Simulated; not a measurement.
# Geometry relaxation, with input and output: SrMoO3 (part 1 of 3)

System: SrMoO3 (10 atoms in the cell).
Method: DFT, PBE, plane waves, PAW, Ueff = 4.4 eV on Mo d, spin-polarised.

The structure derives from a Materials Project entry. Figures and captions count atoms from 1; the log counts them from 0 in places.

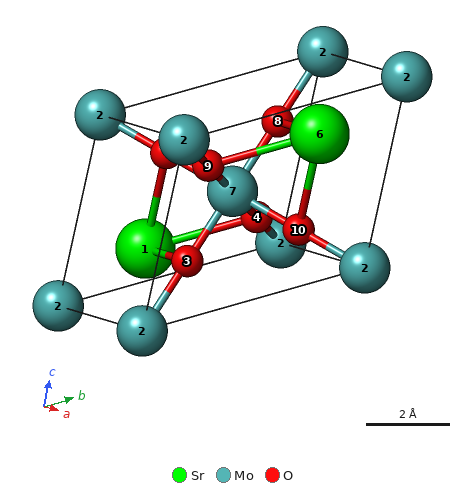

**Figure 1.** The structure as given in the input (ball-and-stick view of the cell of the calculation, seen slightly off an axis; atoms are numbered from 1 in the order of the input).

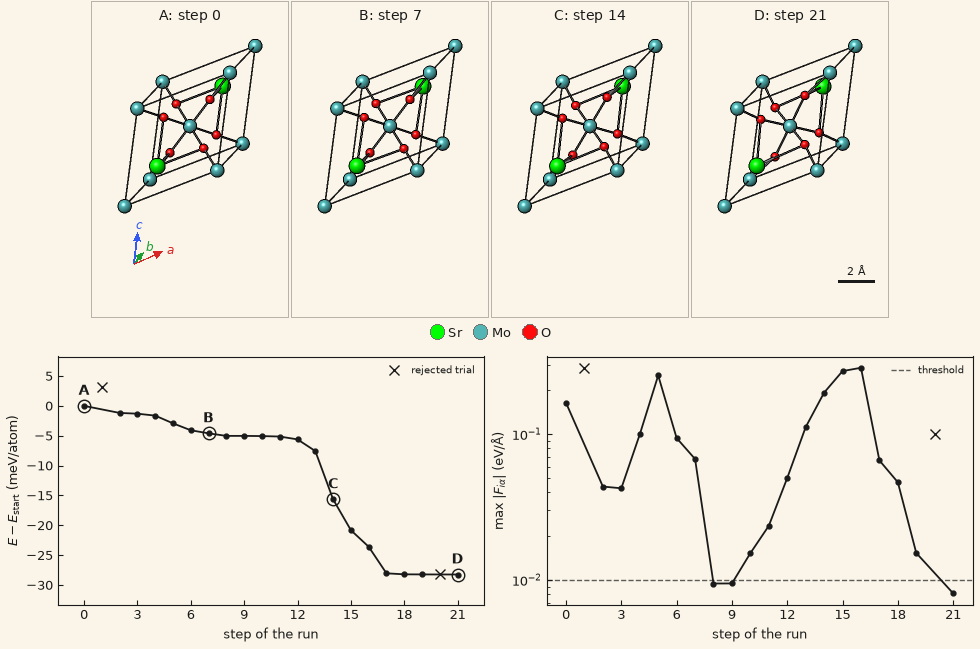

**Figure 2.** Frames of the relaxation (ball-and-stick view of the cell of the calculation, seen slightly off an axis) above the curves, on which the letters mark them (the first geometry is step 0 here and step 1 in the log).

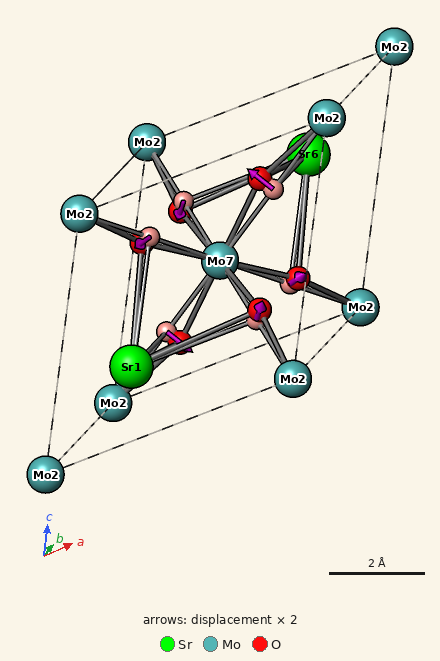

**Figure 3.** Start (faint) and end (solid) with the displacements as pink arrows, magnified 2 times (ball-and-stick view of the cell of the calculation, seen slightly off an axis). The largest moves, 0.36 Å, are those of O4 and O9. Largest moves by element: O 0.36 Å, Sr 0.03 Å. Mo stays in place. The lattice vectors keep their values. Distances before and after: O4–Sr6 2.857 → 3.187 Å, O3–Sr6 2.857 → 3.169 Å, Sr1–O3 2.857 → 2.981 Å, Sr1–O5 2.857 → 2.971 Å. Among the angles that change: Mo2–O4–Mo7 180.0° → 159.6°, Mo2–O5–Mo7 180.0° → 163.1°, Sr1–O4–Sr1 180.0° → 164.2°. The space group (tolerance 0.01 Å) goes from Pm-3m (No. 221) to P-1 (No. 2). Over 21 geometry steps the energy falls by 28.2 meV per atom. Largest force component: 0.16 eV/Å at the start, 0.0081 eV/Å at the end. The line search rejected the trial steps at points 1, 20 (counted from 0) and went back. (Atoms are counted from 1 in the order of the input.)

The input and output of the run follow.

## Input file
```yaml
crystal:
  lattice:
    - [0.0, 4.0410137592, 4.0410137592]
    - [4.0410137592, 0.0, 4.0410137592]
    - [4.0410137592, 4.0410137592, 0.0]
  atoms:
    - { symbol: Sr, position: [0.25, 0.25, 0.25] }
    - { symbol: Mo, position: [0.0, 0.0, 0.0], spin: 1.12 }
    - { symbol: O, position: [-0.25, 0.25, 0.25] }
    - { symbol: O, position: [0.25, -0.25, 0.25] }
    - { symbol: O, position: [0.25, 0.25, -0.25] }
    - { symbol: Sr, position: [0.75, 0.75, 0.75] }
    - { symbol: Mo, position: [0.5, 0.5, 0.5], spin: -1.12 }
    - { symbol: O, position: [0.25, 0.75, 0.75] }
    - { symbol: O, position: [0.75, 0.25, 0.75] }
    - { symbol: O, position: [0.75, 0.75, 0.25] }
basis:
  ecutwfc: 300
  ecutrho_ratio: 4
kpoints:
  mp_grid: { grid: [4, 4, 4] }
hamiltonian:
  xc: pbe
  hubbard:
    sites:
      - { species: Mo, l: d, u_eff: 4.4, starting_ns: start.occupation_matrices }
    ns_hold: { iters: 6 }
scf:
  occupations: { method: gaussian, width: 0.05 }
  lower_state_search: "off"
output:
  forces: true
  stress: true
  eigenvalues: true
  populations: true
magnetization:
  spin_polarized: true
relax:
  f_tol: 0.01
  max_steps: 40
```

Run as:
```bash
dft run input.yaml --threads 2 --pin off --max-ram 5120MiB --backend cpu --events-out ev --progress --plain --runs-dir out
```

## What the program printed
```
Warning: basis.ecutwfc = 300 eV is below the records' recommended 420 eV, and the density's cutoff is lower with it unless basis.ecutrho_ratio is high enough to keep the records' density cutoff: compare with a run at a higher cutoff
Warning: basis.ecutrho_ratio = 4 (ecutrho = 1200 eV) is below the records' recommended 1680 eV
Warning: crystal.symmetry: narrowed to the stabiliser of the occupation matrices — unitary ops 48 → 2, anti-unitary 48 → 0; lowered by the specified shells (site 1, l: d), (site 6, l: d); largest admitted image defect 4.4e-16, smallest excluded 1.9e-4 — at a rounding scale rather than a splitting's, so precision (not physics) most likely lowered the group: (i) a fixed point transcribed at too few decimals — re-emit the block at full precision (to 7 decimals or more, rounded to nearest) from a symmetrised source (a converged report's `n_mat` / `n_mat_spinor`) (of a frozen-density pass: in the run whose state it reads); (ii) an ideal-frame block (an integer orbital projector, an idealised texture) on a cell whose axes stand turned off the Cartesian frame, by the skew part of `crystal.lattice` components quoted to fewer than ~8 significant digits (a pasted vc-relax cell, a converted CIF) or by a rigid turn of the whole cell — no re-emission of the block helps: idealise the lattice (type its vectors, and each `position_ang` with them, on the ideal axes at full precision, or, with the positions in fractional coordinates, give it by lengths and angles where the standard orientation, in which the cell is then laid, is the block's frame; more digits alone cure only the first) (of a frozen-density pass: in the run whose state it reads); (iii) or the lowering is deliberate and this small, and then it is physics — the group the occupation matrices admit
Warning: output.stress: scf.convergence.dr2_threshold = 1e-7 eV (the SCF's general default) is looser than the 1e-9 eV advised for a printed stress (1e-10 eV for each atom of the cell: 10). What an SCF threshold leaves in a stress goes as its square root, and in the free energy as the threshold itself, and one threshold admits the most on a small cell: of the crystals measured, under no hybrid functional and no lock of the moments, on runs that ended without the residual-converged pass, on stresses that held no estimate of that error, the worst erred by over 100 MPa in a component at 1e-7 eV an atom and by under 5 at 1e-10. Every solve of this run answers to scf.convergence.dr2_threshold, and the tensor of one is reported: a single SCF on the reported geometry and on this run's grids (its basis.xc_grid and basis.ecutrho_ratio typed), with scf.convergence.dr2_threshold at 1e-9 eV or tighter, prints it and tightens no other solve. Else set scf.convergence.dr2_threshold to 1e-9 eV or tighter. The threshold is an SCF's pass mark: one that does not reach it within its budget of iterations ends unconverged, or closes short of it on a stop that the run arms, and scf.convergence.dr2_threshold's page says what that costs each kind of run
Sr: projections on atomic orbitals take those of the free atom [Ar 3d10] 4s2 4p6 5s2, of charge +0.00 (hamiltonian.pseudopotentials.projection_atoms); the dataset's partial waves leave at most 2.8e-6 of an orbital's norm unspanned inside its sphere
Mo: projections on atomic orbitals take those of the free atom [Ar 3d10] 4s2 4p6 4d5 5s1, of charge +0.00 (hamiltonian.pseudopotentials.projection_atoms); the dataset's partial waves leave at most 6.0e-6 of an orbital's norm unspanned inside its sphere
O: projections on atomic orbitals take those of the free atom [He] 2s2 2p4, of charge +0.00 (hamiltonian.pseudopotentials.projection_atoms); the dataset's partial waves leave at most 1.9e-8 of an orbital's norm unspanned inside its sphere
hamiltonian.hubbard.sites[].starting_ns: atoms 1, 6 take their starting occupation matrices from start.occupation_matrices, whose run converged (SHA-256 )
Engine: dft, x86_64-unknown-linux-gnu
Pseudopotentials: kind: paw
Pseudopotential: Sr, paw, valence charge 10, recommended cutoff 420 eV (normal), Sr.paw
Pseudopotential: Mo, paw, valence charge 14, recommended cutoff 420 eV (normal), Mo.paw
Pseudopotential: O, paw, valence charge 6, recommended cutoff 420 eV (normal), O.paw
Functional definition: PBE
  parameter kappa = 0.804
  parameter beta = 0.06672455060314922
  exchange = pbe_x(kappa = kappa, mu = beta*pi^2/3)
  correlation = pbe_c(beta = beta)
Crystal: 10 atoms, lattice volume = 131.978 Å³
Basis set: ecut = 300 eV, 1471 PW (Γ), exchange–correlation on 72×72×72 points (8 copies of the dense FFT grid, shifted against one another)
Bands: 54, of which v1, the nominal top of the filled ones, is band 42 counted from 1 (41 counted from 0)
Symmetry: 2 space group operations
k-points: 36 of 64
Non-local potential: Sr, projectors of the file, l = 0: 3, l = 1: 2, l = 2: 2
Non-local potential: Mo, projectors of the file, l = 0: 3, l = 1: 2, l = 2: 2, l = 3: 1
Non-local potential: O, projectors of the file, l = 0: 2, l = 1: 2, l = 2: 1
PAW form: soft (Blöchl's): semilocal exchange-correlation on the pseudo side does not see the compensation charge
PAW one-centre angular grid: Sr, 110 points (default); XC on 64 Gauss nodes
PAW one-centre angular grid: Mo, 590 points (default); XC on 64 Gauss nodes
PAW one-centre angular grid: O, 110 points (default); XC on 64 Gauss nodes
Initial density: superposition of atomic densities (chi_scale 0.1, normalization cell, long waves kept (reshape's long-wave potential 0.00 eV rms))
Starting moments: Σ|m| = 2.24 μB on 2 of 10 sites
Initial wavefunctions: pseudopotential atomic-orbital guess
Functional: x = pbe(κ = 0.804, μ = 0.2195149727645171), c = pbe(β = 0.06672455060314922)
SCF iter   1: F=—  HF=-20406.366015 eV  |F-HF|=—  |Δ(HF+E_count)|=         —  Δρ=4.89e-2 (↑4.89e-2 ↓4.89e-2)  dr2=1.52e1  dr2_m=6.16e-1  M=-0.000 μB ∫|m|=3.247 μB  β_m=1.00  ethr=3.10e-3  ⟨swp⟩=8.7  Hψ=18367  notcnv=0
preconditioner: auto → Resta (q_TF=auto, 2.530 Å⁻¹)  ε∞=4.6  [insulator: Δε(μ)=0.075 eV  Ē_g=13.610 eV  σ=0.050 eV  W_gap=0.69  n_scr=26 (ndim 8)  ℏωp=25.9 eV  f_vac=0.000  D(μ)=0.63/eV (n_scr^D=0)  ε∞_Penn≈4.6]
spin=Collinear: Resta preconditioning applied to the charge; magnetization (m = ρ↑ − ρ↓) channel mixes plain (no charge-response kernel on spin).
SCF iter   2: F=—  HF=-20404.104379 eV  |F-HF|=—  |Δ(HF+E_count)|=    2.26e0  Δρ=2.88e-2 (↑2.88e-2 ↓2.88e-2)  dr2=5.82e0  dr2_m=2.13e-2  M=0.000 μB ∫|m|=3.521 μB  β_m=1.00  ethr=3.10e-3  ⟨swp⟩=2.9  Hψ=8058  notcnv=0  defer=462
SCF iter   3: F=—  HF=-20402.425747 eV  |F-HF|=—  |Δ(HF+E_count)|=    1.68e0  Δρ=1.26e-2 (↑1.26e-2 ↓1.26e-2)  dr2=5.88e-1  dr2_m=5.21e-3  M=0.000 μB ∫|m|=3.555 μB  β_m=1.00  ethr=3.10e-3  ⟨swp⟩=3.0  Hψ=8180  notcnv=0  defer=466
SCF iter   4: F=—  HF=-20402.336478 eV  |F-HF|=—  |Δ(HF+E_count)|=   8.93e-2  Δρ=5.56e-3 (↑5.56e-3 ↓5.56e-3)  dr2=1.45e-1  dr2_m=3.11e-4  M=0.000 μB ∫|m|=3.567 μB  β_m=1.00  ethr=7.00e-4  ⟨swp⟩=2.2  Hψ=6812  notcnv=0  defer=476
SCF iter   5: F=—  HF=-20402.342602 eV  |F-HF|=—  |Δ(HF+E_count)|=   6.12e-3  Δρ=3.63e-3 (↑3.63e-3 ↓3.63e-3)  dr2=6.45e-2  dr2_m=1.20e-4  M=-0.000 μB ∫|m|=3.561 μB  β_m=0.30  ethr=1.72e-4  ⟨swp⟩=2.3  Hψ=6100  notcnv=0  defer=476
Mixer restart at iter 5: flushing history
spin-set hold released at iteration 5 (site moments contracting): the magnetisation degrees of freedom join the quasi-Newton model from the next iteration; the mixer history was flushed
SCF iter   6: F=—  HF=-20402.342348 eV  |F-HF|=—  |Δ(HF+E_count)|=   2.54e-4  Δρ=2.27e-3 (↑2.27e-3 ↓2.27e-3)  dr2=2.04e-2  dr2_m=2.30e-5  M=0.000 μB ∫|m|=3.565 μB  β_m=0.49  ethr=7.68e-5  ⟨swp⟩=2.0  Hψ=5325  notcnv=0  defer=476
SCF iter   7: F=—  HF=-20402.349185 eV  |F-HF|=—  |Δ(HF+E_count)|=   6.84e-3  Δρ=8.77e-4 (↑8.77e-4 ↓8.77e-4)  dr2=2.99e-3  dr2_m=2.81e-6  M=0.000 μB ∫|m|=3.566 μB  β_m=0.49  ethr=2.42e-5  ⟨swp⟩=2.4  Hψ=7276  notcnv=0  defer=444
Mixer restart at iter 7: flushing history
SCF iter   8: F=—  HF=-20402.350859 eV  |F-HF|=—  |Δ(HF+E_count)|=         —  Δρ=3.00e-4 (↑3.00e-4 ↓3.00e-4)  dr2=3.61e-4  dr2_m=1.25e-6  M=0.000 μB ∫|m|=3.567 μB  β_m=0.49  ethr=3.56e-6  ⟨swp⟩=2.0  Hψ=4860  notcnv=0  defer=444
SCF iter   9: F=—  HF=-20402.351056 eV  |F-HF|=—  |Δ(HF+E_count)|=   1.97e-4  Δρ=1.91e-4 (↑1.91e-4 ↓1.91e-4)  dr2=1.57e-4  dr2_m=3.64e-7  M=0.000 μB ∫|m|=3.567 μB  β_m=0.75  ethr=4.30e-7  ⟨swp⟩=1.4  Hψ=3752  notcnv=0  defer=444
SCF iter  10: F=—  HF=-20402.351241 eV  |F-HF|=—  |Δ(HF+E_count)|=   1.85e-4  Δρ=4.16e-5 (↑4.16e-5 ↓4.16e-5)  dr2=8.22e-6  dr2_m=1.62e-8  M=0.000 μB ∫|m|=3.566 μB  β_m=0.77  ethr=1.87e-7  ⟨swp⟩=2.0  Hψ=5742  notcnv=0  defer=444
SCF iter  11: F=—  HF=-20402.351246 eV  |F-HF|=—  |Δ(HF+E_count)|=   4.88e-6  Δρ=2.72e-5 (↑2.72e-5 ↓2.72e-5)  dr2=3.54e-6  dr2_m=1.22e-8  M=0.000 μB ∫|m|=3.566 μB  β_m=0.66  ethr=2.98e-9  ⟨swp⟩=13.3  Hψ=19536  notcnv=0
SCF iter  12: F=-20402.351246 eV  HF=-20402.351246 eV  |F-HF|=1.17e-7  |Δ(HF+E_count)|=   1.12e-7  Δρ=5.19e-6 (↑5.19e-6 ↓5.18e-6)  dr2=1.59e-7  dr2_m=4.89e-9  M=0.000 μB ∫|m|=3.566 μB  ethr=2.98e-9  ⟨swp⟩=5.7  Hψ=12655  notcnv=0
SCF 1 converged in 12 iterations: F = -20402.351246 eV  dr2 = 1.59e-7
  greatest PAW one-centre occupation: 0.999 electrons in one spin orbital (limit 2), on the Mo atom at site 6 (counted from 0), in its partial waves of l = 0
relax step   1: F+E_penalty+E_count = -20402.35124642 eV  Δ(F+E_penalty+E_count) = +0.000e0 eV  max|allowed force component| = 1.643e-1 eV/Å  Δτ_max = 0.0000 Å  (12 SCF iters, dr2 threshold 2.50e-6 eV, accepted)
Initial density: handed on by an earlier stage of this run
Starting moments: Σ|m| = 2.24 μB on 2 of 10 sites; this step starts from the density that it was given
Initial wavefunctions: those handed on with the density
iter 1 solved again at ethr=1.34e-4 eV; its pass at ethr=3.10e-3 eV (dr2=1.13e-1 eV) is discarded
SCF iter   1: F=—  HF=-20402.353611 eV  |F-HF|=—  |Δ(HF+E_count)|=         —  Δρ=3.65e-3 (↑3.65e-3 ↓3.65e-3)  dr2=1.15e-1  dr2_m=5.69e-4  M=-0.000 μB ∫|m|=3.572 μB  β_m=0.30  ethr=1.34e-4  ⟨swp⟩=1.7  Hψ=13728  notcnv=0  defer=463
preconditioner: auto → Resta (q_TF=auto, 2.530 Å⁻¹)  ε∞=4.8  [insulator: Δε(μ)=0.170 eV  Ē_g=13.234 eV  σ=0.050 eV  W_gap=0.98  n_scr=26 (ndim 8)  ℏωp=25.9 eV  f_vac=0.003  D(μ)=0.04/eV (n_scr^D=0)  ε∞_Penn≈4.8]
spin=Collinear: Resta preconditioning applied to the charge; magnetization (m = ρ↑ − ρ↓) channel mixes plain (no charge-response kernel on spin).
SCF iter   2: F=—  HF=-20402.335295 eV  |F-HF|=—  |Δ(HF+E_count)|=   1.83e-2  Δρ=2.61e-3 (↑2.61e-3 ↓2.61e-3)  dr2=6.05e-2  dr2_m=2.85e-4  M=0.000 μB ∫|m|=3.572 μB  β_m=0.65  ethr=1.34e-4  ⟨swp⟩=1.1  Hψ=3442  notcnv=0  defer=463
SCF iter   3: F=—  HF=-20402.316324 eV  |F-HF|=—  |Δ(HF+E_count)|=   1.90e-2  Δρ=5.37e-4 (↑5.37e-4 ↓5.37e-4)  dr2=9.23e-4  dr2_m=1.84e-6  M=0.000 μB ∫|m|=3.574 μB  β_m=0.82  ethr=7.20e-5  ⟨swp⟩=2.2  Hψ=5727  notcnv=0  defer=463
SCF iter   4: F=—  HF=-20402.316474 eV  |F-HF|=—  |Δ(HF+E_count)|=   1.50e-4  Δρ=3.58e-4 (↑3.58e-4 ↓3.58e-4)  dr2=6.54e-4  dr2_m=8.59e-7  M=0.000 μB ∫|m|=3.574 μB  β_m=0.72  ethr=1.10e-6  ⟨swp⟩=2.0  Hψ=5896  notcnv=0  defer=463
SCF iter   5: F=—  HF=-20402.316368 eV  |F-HF|=—  |Δ(HF+E_count)|=   1.06e-4  Δρ=9.58e-5 (↑9.58e-5 ↓9.58e-5)  dr2=6.53e-5  dr2_m=3.16e-8  M=0.000 μB ∫|m|=3.574 μB  β_m=0.70  ethr=7.78e-7  ⟨swp⟩=2.0  Hψ=5587  notcnv=0  defer=463
SCF iter   6: F=—  HF=-20402.316353 eV  |F-HF|=—  |Δ(HF+E_count)|=   1.57e-5  Δρ=2.92e-5 (↑2.92e-5 ↓2.91e-5)  dr2=2.77e-6  dr2_m=1.50e-8  M=0.000 μB ∫|m|=3.574 μB  β_m=0.85  ethr=7.78e-8  ⟨swp⟩=2.2  Hψ=5409  notcnv=0  defer=463
SCF iter   7: F=—  HF=-20402.316357 eV  |F-HF|=—  |Δ(HF+E_count)|=   4.52e-6  Δρ=4.87e-6 (↑4.87e-6 ↓4.87e-6)  dr2=1.21e-7  dr2_m=1.49e-10  M=0.000 μB ∫|m|=3.574 μB  β_m=0.85  ethr=2.01e-9  ⟨swp⟩=11.9  Hψ=17520  notcnv=0
Mixer restart at iter 7: flushing history
SCF iter   8: F=—  HF=-20402.316361 eV  |F-HF|=—  |Δ(HF+E_count)|=         —  Δρ=4.61e-6 (↑4.61e-6 ↓4.61e-6)  dr2=1.08e-7  dr2_m=2.28e-10  M=0.000 μB ∫|m|=3.574 μB  β_m=0.85  ethr=1.44e-10  ⟨swp⟩=1.4  Hψ=3591  notcnv=0
SCF iter   9: F=—  HF=-20402.318138 eV  |F-HF|=—  |Δ(HF+E_count)|=   1.78e-3  Δρ=2.48e-4 (↑2.48e-4 ↓2.48e-4)  dr2=7.91e-5  dr2_m=3.56e-5  M=0.000 μB ∫|m|=3.576 μB  β_m=0.77  ethr=1.29e-10  ⟨swp⟩=8.0  Hψ=17431  notcnv=0
SCF iter  10: F=—  HF=-20402.318675 eV  |F-HF|=—  |Δ(HF+E_count)|=   5.37e-4  Δρ=1.51e-4 (↑1.51e-4 ↓1.51e-4)  dr2=2.81e-5  dr2_m=1.45e-5  M=0.000 μB ∫|m|=3.577 μB  β_m=0.96  ethr=1.29e-10  ⟨swp⟩=4.8  Hψ=11578  notcnv=0
SCF iter  11: F=—  HF=-20402.318820 eV  |F-HF|=—  |Δ(HF+E_count)|=   1.45e-4  Δρ=1.29e-4 (↑1.29e-4 ↓1.29e-4)  dr2=5.46e-5  dr2_m=5.39e-6  M=0.000 μB ∫|m|=3.578 μB  β_m=0.98  ethr=1.29e-10  ⟨swp⟩=4.0  Hψ=10914  notcnv=0
SCF iter  12: F=—  HF=-20402.318861 eV  |F-HF|=—  |Δ(HF+E_count)|=   4.11e-5  Δρ=1.07e-4 (↑1.07e-4 ↓1.07e-4)  dr2=3.24e-5  dr2_m=2.74e-6  M=0.000 μB ∫|m|=3.578 μB  β_m=0.99  ethr=1.29e-10  ⟨swp⟩=4.1  Hψ=11101  notcnv=0
SCF iter  13: F=—  HF=-20402.318916 eV  |F-HF|=—  |Δ(HF+E_count)|=   5.46e-5  Δρ=4.73e-5 (↑4.73e-5 ↓4.73e-5)  dr2=6.12e-6  dr2_m=9.18e-7  M=0.000 μB ∫|m|=3.578 μB  β_m=1.00  ethr=1.29e-10  ⟨swp⟩=4.0  Hψ=10736  notcnv=0
SCF iter  14: F=—  HF=-20402.318937 eV  |F-HF|=—  |Δ(HF+E_count)|=   2.13e-5  Δρ=4.97e-5 (↑4.97e-5 ↓4.97e-5)  dr2=1.06e-5  dr2_m=5.97e-8  M=0.000 μB ∫|m|=3.578 μB  β_m=0.75  ethr=1.29e-10  ⟨swp⟩=4.0  Hψ=10727  notcnv=0
SCF iter  15: F=-20402.318936 eV  HF=-20402.318936 eV  |F-HF|=2.79e-8  |Δ(HF+E_count)|=   1.04e-6  Δρ=5.03e-6 (↑5.03e-6 ↓4.99e-6)  dr2=4.66e-8  dr2_m=1.44e-8  M=0.000 μB ∫|m|=3.578 μB  ethr=1.29e-10  ⟨swp⟩=4.7  Hψ=16237  notcnv=0
SCF 2 converged in 15 iterations: F = -20402.318936 eV  dr2 = 4.66e-8
relax step   2: F+E_penalty+E_count = -20402.31893586 eV  Δ(F+E_penalty+E_count) = +3.231e-2 eV  max|allowed force component| = 2.833e-1 eV/Å  Δτ_max = 0.0918 Å  (15 SCF iters, dr2 threshold 1.69e-6 eV, rejected (line search))
[... from here on the SCF iterations and repeated set-up lines of each step are left out, up to the last step ...]
SCF 3 converged in 16 iterations: F = -20402.363074 eV  dr2 = 6.25e-9
```

Time and hardware: the run behind this (10 atoms in its input) took 7.5 min (wall time) on 2 threads of Intel Xeon at 2.7 GHz, with a peak memory of 0.75 GiB. The host was shared with other jobs. The program was a development build.
